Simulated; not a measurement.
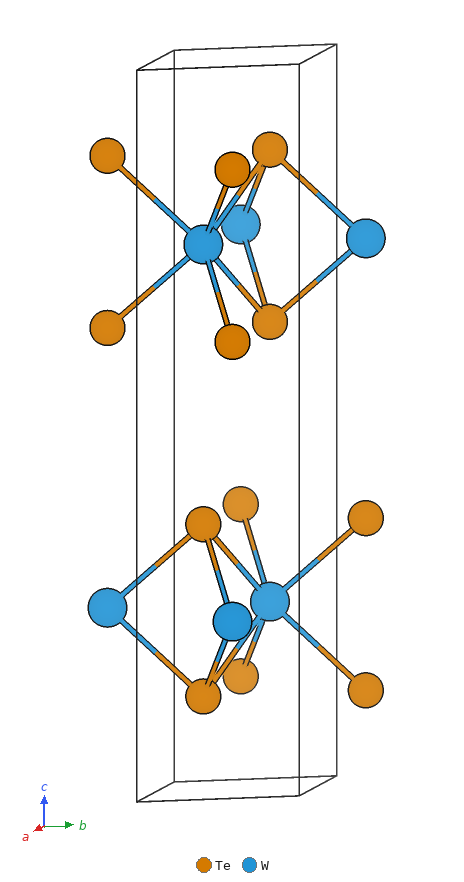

The image is a ball-and-stick drawing of a crystal, viewed slightly off an axis. Lines trace the edges of the simulation cell. Bonds that leave the box are completed with the atoms at their other ends.

```
CELL_PARAMETERS angstrom
3.55947 0.00000 0.00000
-1.77973 3.08259 0.00000
0.00000 0.00000 15.41989
ATOMIC_POSITIONS crystal
Te 0.33333 0.66667 0.86764
Te 0.66667 0.33333 0.13236
Te 0.66667 0.33333 0.36764
Te 0.33333 0.66667 0.63236
W 0.33333 0.66667 0.25000
W 0.66667 0.33333 0.75000
```

All computed values are from DFT LDA, scalar-relativistic, plane waves, PAW. Settings: an energy cutoff of 420 eV, a 12×12×2 k-point mesh, Gaussian smearing of 0.02 eV, no spin polarisation.

**State the Bader charges by element.**

Te -0.30 e; W +0.60 e.

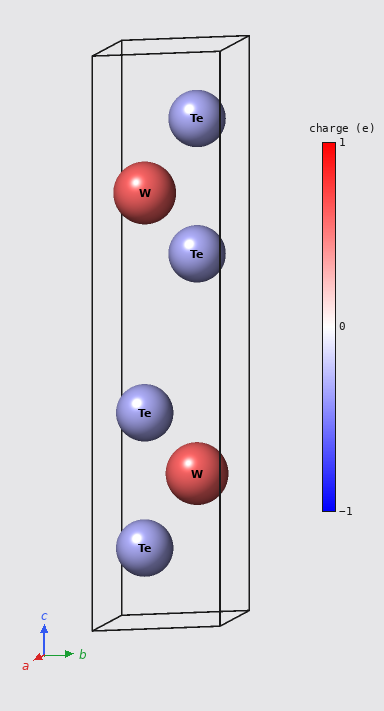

The atoms coloured by those charges.

The structure comes from a structure listed in the Materials Project. Earlier steps of the study may have refined or changed the cell and positions. The program was used for an electronic-structure calculation on it.

At this level of theory the cell isn't at rest (stretched, at -5 GPa), so its distances can differ from those at equilibrium, the more so the softer the solid.

Cost: the LDA single point behind this (6 atoms in its input) took 76 s (wall time) on one thread of Intel Xeon 6975P-C (Granite Rapids), with a peak memory of 0.95 GiB. Launch command: `dft run input.yaml --threads 1 --pin off --max-ram 2560MiB --backend cpu --events-out ev --progress --plain --runs-dir out`. The host was shared, so the time is rough. The program was a development build.
